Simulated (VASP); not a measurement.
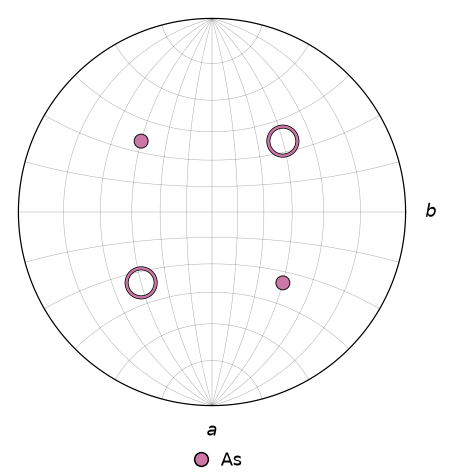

Crystal: AlAs, an entry of the Crystallography Open Database, as set up for an electronic-structure calculation. Directions from one aluminium atom at (0, 0, 0) to its bonded neighbours, in stereographic projection down c (filled: above the plane of the page or in it, open: below). Symmetry computed with spglib at a tolerance of 0.002 Å; standard conventional cell.

Neighbours are counted up to 2.93 Å for As.

```yaml
crystal:
  lattice:
    - [5.66080, 0.00000, 0.00000]
    - [0.00000, 5.66080, 0.00000]
    - [0.00000, 0.00000, 5.66080]
  atoms:
    - { symbol: As, position: [0.25000, 0.25000, 0.25000] }
    - { symbol: Al, position: [0.00000, 0.00000, 0.00000] }
    - { symbol: As, position: [0.25000, 0.75000, 0.75000] }
    - { symbol: Al, position: [0.00000, 0.50000, 0.50000] }
    - { symbol: As, position: [0.75000, 0.25000, 0.75000] }
    - { symbol: Al, position: [0.50000, 0.00000, 0.50000] }
    - { symbol: As, position: [0.75000, 0.75000, 0.25000] }
    - { symbol: Al, position: [0.50000, 0.50000, 0.00000] }
```

Q: How many neighbours are there, and at what angles?

A: 4: 4 As at 2.45 Å. Angles between bonds: 109° (6×).

Q: What is the site's symmetry in the crystal?

A: Point group -43m (Td), order 24: three −4 axes, four threefold axes, six mirror planes. In No. 216, F-43m this is Wyckoff position 4a.

Run time: the PBE single point behind this (2 atoms in its input) took 10 s (wall time) on one MPI rank of Intel Xeon Platinum 8488C (Sapphire Rapids). Launch command: `mpirun -np 1 vasp_std > vasp.out`. The host was shared, so the time is rough.
